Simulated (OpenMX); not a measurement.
# A series of single points on TiH₂

System: TiH₂ (3 atoms in the cell).
Method: Kohn-Sham DFT of a periodic cell, PBE, OpenMX 2013 PBE set, no spin polarisation (OpenMX 3.8.5).

The 7 runs differ only in the geometry, by an even scaling of the cell at fixed fractional positions. The structure derives from an entry of the Crystallography Open Database.

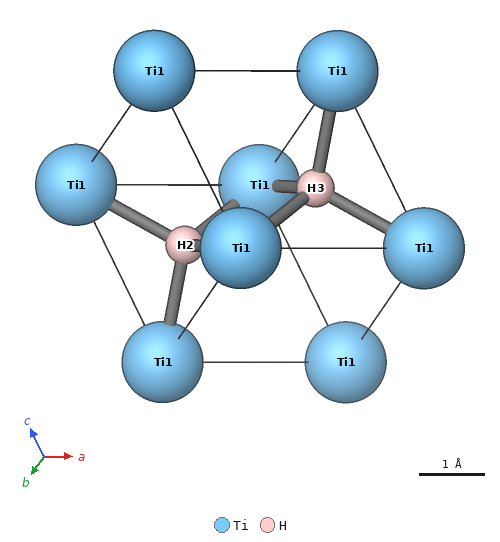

Figure 1. The structure of run 4 (ball-and-stick view of the cell of the calculation, seen at an oblique angle; atoms are numbered from 1 in the order of the input).

### Input of run 4
```
System.CurrrentDirectory             ./
System.Name                          TiH2
DATA.PATH                            ./DFT_DATA13
level.of.stdout                      1
level.of.fileout                     0
Species.Number                       2
<Definition.of.Atomic.Species
  Ti  Ti7.0-s3p2d2           Ti_PBE13
  H   H6.0-s2p1              H_PBE13
Definition.of.Atomic.Species>

Atoms.Number                         3
Atoms.SpeciesAndCoordinates.Unit     FRAC
<Atoms.SpeciesAndCoordinates
    1  Ti    0.0000000000    0.0000000000    0.0000000000   6.000  6.000
    2  H     0.2500000000    0.7500000000    0.5000000000   0.500  0.500
    3  H     0.7500000000    0.2500000000    0.5000000000   0.500  0.500
Atoms.SpeciesAndCoordinates>

Atoms.UnitVectors.Unit               Ang
<Atoms.UnitVectors
    -1.5965000000    1.5965000000    2.1335000000
     1.5965000000   -1.5965000000    2.1335000000
     1.5965000000    1.5965000000   -2.1335000000
Atoms.UnitVectors>

scf.XcType                           GGA-PBE
scf.SpinPolarization                 off
scf.ElectronicTemperature            580.226
scf.energycutoff                     400.0
scf.maxIter                          100
scf.EigenvalueSolver                 band
scf.Kgrid                            13 13 13
scf.Mixing.Type                      rmm-diisk
scf.Init.Mixing.Weight               0.05
scf.Min.Mixing.Weight                0.001
scf.Max.Mixing.Weight                0.3
scf.Mixing.History                   25
scf.Mixing.StartPulay                8
scf.criterion                        1.0e-8
scf.stress.tensor                    on
MD.Type                              nomd
```

Command:
```bash
openmx TiH2.dat -nt 1 > TiH2.std
```

Lattice vectors (Å) and fractional positions of run 4:
```
  -1.596500    1.596500    2.133500
   1.596500   -1.596500    2.133500
   1.596500    1.596500   -2.133500
Ti  0.000000  0.000000  0.000000
H   0.250000  0.750000  0.500000
H   0.750000  0.250000  0.500000
```

Run 2 has the same physical settings and fractional positions; its lattice vectors (Å) are:
```
  -1.574923    1.574923    2.104665
   1.574923   -1.574923    2.104665
   1.574923    1.574923   -2.104665
```

### Results, with one run withheld

| run | volume per atom (Å³) | free energy per atom, from the lowest run given (meV) |
| --- | --- | --- |
| 1 | 6.815 | 9.11 |
| 2 | 6.961 | ? |
| 3 | 7.106 | 0.19 |
| 4 | 7.251 | 0.00 |
| 5 | 7.396 | 2.29 |
| 6 | 7.541 | 6.83 |
| 7 | 7.686 | 13.40 |

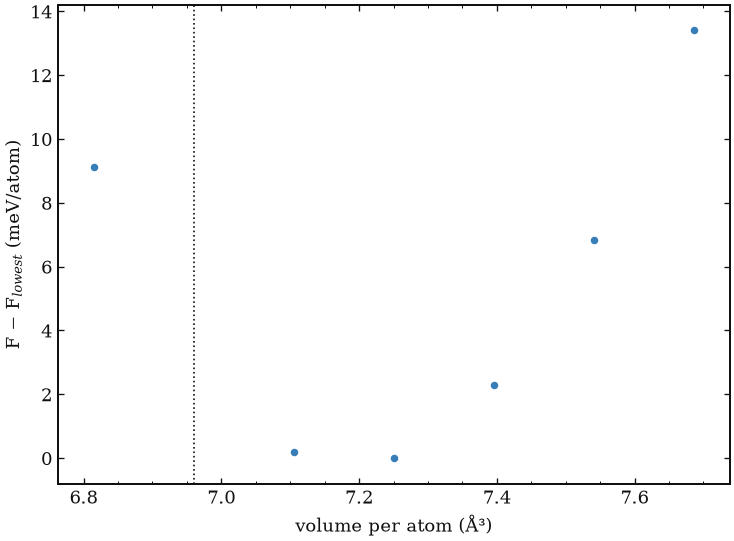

Figure 2. Free energy per atom of the runs given; the dotted line marks run 2.

Fit the runs given and predict run 2.

A cubic polynomial in V^(−2/3) (the Birch–Murnaghan form), fitted to the 6 runs given, misses them by under 0.01 meV per atom. With x = V^(−2/3) − 0.26599 Å⁻², it reads F = 0.37824 − 493.89 x + 99264 x² − 19329 x³ (meV per atom). At run 2 it gives 3.11 meV per atom, and the run itself gives 3.12. The fit has its minimum at 7.188 Å³ per atom, where V d²F/dV² gives 142 GPa. Cell shape and fractional positions are held, so this is the stiffness under even scaling; the relaxed bulk modulus wasn't computed.

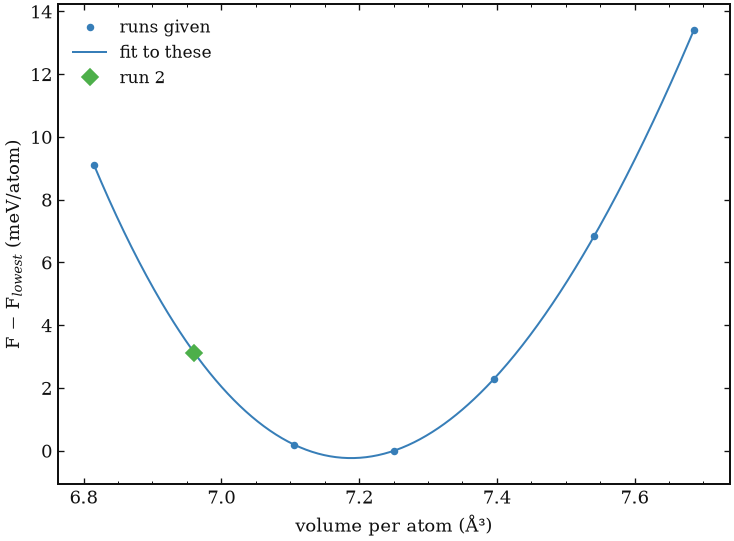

Figure 3. The fit and the withheld run.

### Some lines of the output (run 2)
```
[...]
  Cell_Volume =    140.915324360799 (Bohr^3)
        Total energy (Hartree) at MD = 1
   kloop=0
   kloop=1
   kloop=1098
```

Notes: With a small basis of atomic orbitals these values can differ much from converged plane-wave results.

Run times: 7 timed runs behind this (PBE single point; inputs of 3 atoms) took 91 s to 1.7 min of wall time each (median 97 s), on one thread of Arm Neoverse V2. The hosts were shared with other jobs.
